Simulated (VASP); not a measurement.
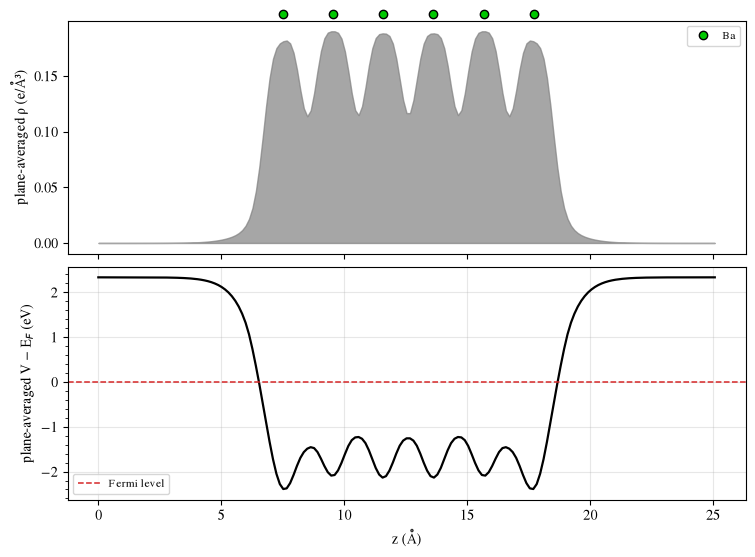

Ba (slab). Plane average of the electrostatic potential (local pseudopotential plus Hartree) felt by an electron and of the valence electron density across the slab. Circles mark the heights of the atoms.

These are results of Kohn-Sham DFT of a periodic cell, PBE, VASP PAW PBE potentials, recommended (VASP), not measurements.

The density is the valence pseudo-density of a PAW calculation; it isn't the true density close to the nuclei.

```xyz
6
Lattice="4.3301 0.0000 0.0000 0.0000 7.0711 0.0000 0.0000 0.0000 25.2062" Properties=species:S:1:pos:R:3 pbc="T T T"
Ba    1.4434    3.5355    7.5001
Ba    2.8868    0.0000    9.5413
Ba    0.0000    3.5355   11.5825
Ba    1.4434    0.0000   13.6237
Ba    2.8868    3.5355   15.6649
Ba    0.0000    0.0000   17.7061
```

> How far above the Fermi level of the calculation is the vacuum level?

2.3 eV.

> What are the slab's thickness and the vacuum gap?

The outermost nuclei are 10.2 Å apart, in 6 atomic planes; the rest of the cell's height, 15.0 Å, is vacuum.

Cost: the VASP run behind this needed 18 min on one MPI rank of Intel Xeon Platinum 8488C (Sapphire Rapids). The command was `mpirun -np 1 vasp_std > vasp.out`. The host was shared with other jobs, which can slow a run.
